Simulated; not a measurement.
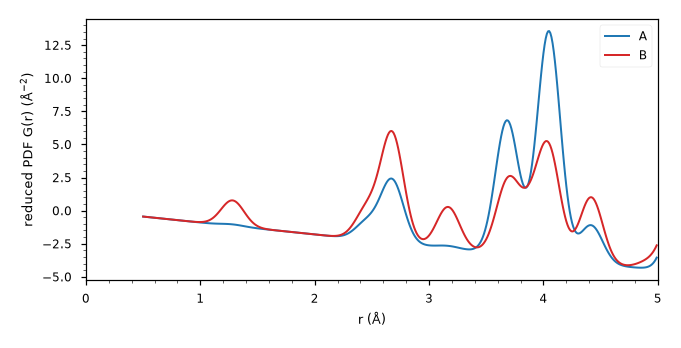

Two calculated pair distribution functions of the same structure of TbC2, one with X-ray weights (atomic numbers) and one with neutron weights (tabulated coherent scattering lengths, natural isotope mix where the element has one), both with peak width σ = 0.10 Å. Structure used: the input geometry of an electronic-structure calculation (not necessarily at equilibrium).

```
C Tb
1.0
     3.67800    0.00000    0.00000
     0.00000    3.67800    0.00000
     0.00000    0.00000    6.20600
C Tb
4 2
Direct
  0.00000 0.00000 0.39600
  0.50000 0.50000 0.10400
  0.50000 0.50000 0.89600
  0.00000 0.00000 0.60400
  0.00000 0.00000 0.00000
  0.50000 0.50000 0.50000
```

> Which curve is the neutron PDF?

Curve B is the neutron PDF and A the X-ray PDF. The weight that changes most is that of Tb–Tb (first at 3.68 Å): 0.71 for X-rays, 0.13 for neutrons.

> Give the weight with which each partial g(r) enters the total (Faber–Ziman weights, summing to 1).

```
 pair  X-ray  neutron
  C–C   0.02     0.41
 C–Tb   0.26     0.46
Tb–Tb   0.71     0.13
```

Scattering lengths used: C 6.65 fm, Tb 7.38 fm.

Timing: the calculation behind this (3 atoms in its input) took 7.3 s on 2 threads (processor not recorded). The program was a development build.
